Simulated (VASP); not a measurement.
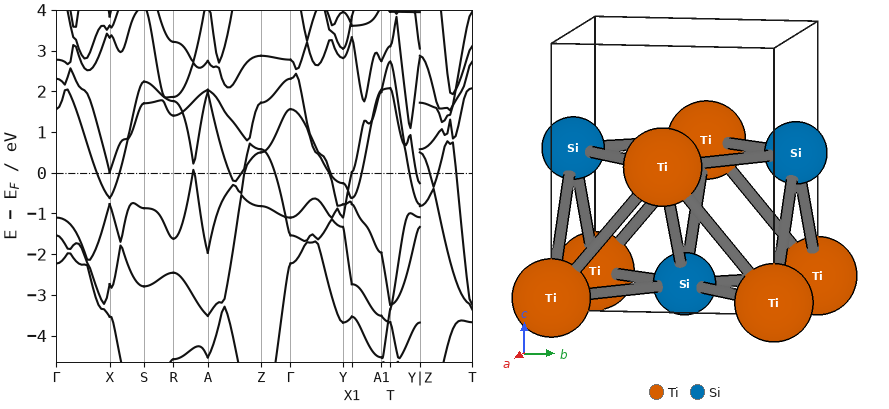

Band structure, beside the structure. Energies are counted from the Fermi level.

Calculation on TiSi, space group Amm2 (No. 38), 2 atoms in the primitive cell; a = 3.80 Å, b = 2.80 Å, c = 2.80 Å, α = 80.36°, β = 90.00°, γ = 90.00°.

VASP 6.6.1; BLYP, VASP PAW PBE potentials, release 64 (Ti_sv, Si), no spin polarisation, no spin-orbit coupling, 7×10×10 k mesh, 520 eV cutoff, Fermi-Dirac smearing of 0.05 eV.

Q: Metal, semiconductor or insulator?

A: A metal: bands cross the Fermi level along this path.

Q: Which levels at S lie nearest to the Fermi level?

A: At S the nearest levels lie 0.87 eV below and 1.70 eV above the Fermi level.

The PAW data sets were made with another functional. The cell comes from a database of computed structures, and whether it is the stable form of this composition wasn't checked. Bands are joined in order of energy, so crossings between the computed points show as kinks or gaps. In reduced coordinates of the cell that was run, X is (0, 0.428, −0.428), S is (0, 0, −0.5), R is (−0.5, 0, −0.5), A is (−0.5, 0.428, −0.428), Z is (−0.5, 0, 0), Y is (0, −0.5, −0.5), X1 is (0, −0.428, −0.572), A1 is (−0.5, −0.428, −0.572) and T is (−0.5, −0.5, −0.5).

Run time: the BLYP band structure behind this (2 atoms in its input) took 73 s of wall time on one MPI rank of Intel Xeon Platinum 8375C (Ice Lake). The command was `mpirun -np 1 vasp_std > vasp.out`. The host was shared with other jobs, which can slow a run.
